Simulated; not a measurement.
System: ZnCdTe$_{2}$, space group R3m, 4 atoms in the primitive cell, relaxed with r2SCAN.

```xyz
4
Lattice="2.2357 1.2908 7.3567 -2.2357 1.2908 7.3567 0.0000 -2.5815 7.3567" Properties=species:S:1:pos:R:3 pbc="T T T"
Zn    0.0000    0.0000   11.0457
Cd    0.0000    0.0000   22.0357
Te    0.0000    0.0000   19.2104
Te    0.0000    0.0000    8.4010
```

Computed with an electronic-structure code: PBE, built-in PAW set, no spin polarisation, no spin-orbit coupling, 6×6×6 k mesh, 420 eV cutoff.

Predict the main features of the band structure and density of states. The path is Γ–T–H2|H0–L–Γ–S0|S2–F–Γ.

The bands leave a gap. The gap along this path is 0.71 eV and direct: both edges lie at Γ. Two bands meet at the valence-band top at Γ: it is doubly degenerate (spin aside). The next level lies only 0.16 eV lower. The direct gaps are 0.71 eV at Γ, 2.43 eV at F and 1.81 eV at T.

Spin-orbit coupling is left out, which matters for Te. LDA, GGA and most meta-GGA functionals understate gaps. The cell comes from a database of computed structures, and whether it is the stable form of this composition wasn't checked. In reduced coordinates of the cell that was run, L is (0.5, 0, 0) and F is (0.5, 0.5, 0).

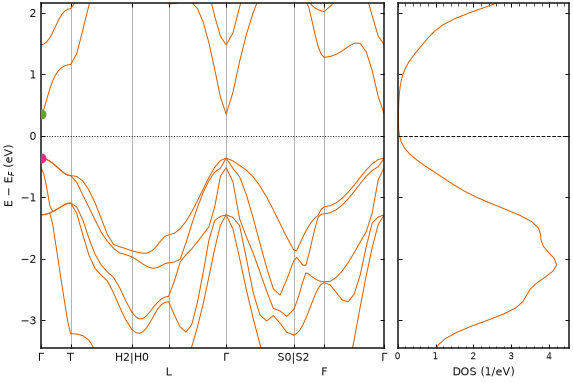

Band structure and density of states. Energies are counted from the Fermi level. The DOS curve is built from the levels of the k mesh with Gaussians 0.55 eV wide, which also blur the band edges; ripples of that width can come from the mesh.

Timing: the PBE band structure behind this (4 atoms in its input) took 19 s on 2 threads of Arm Neoverse V1, with a peak memory of 0.53 GiB. Command: `dft run input.yaml --threads 2 --pin off --max-ram 2211MiB --backend cpu --events-out ev --progress --plain --runs-dir out`. The host was shared, and the program was a development build.
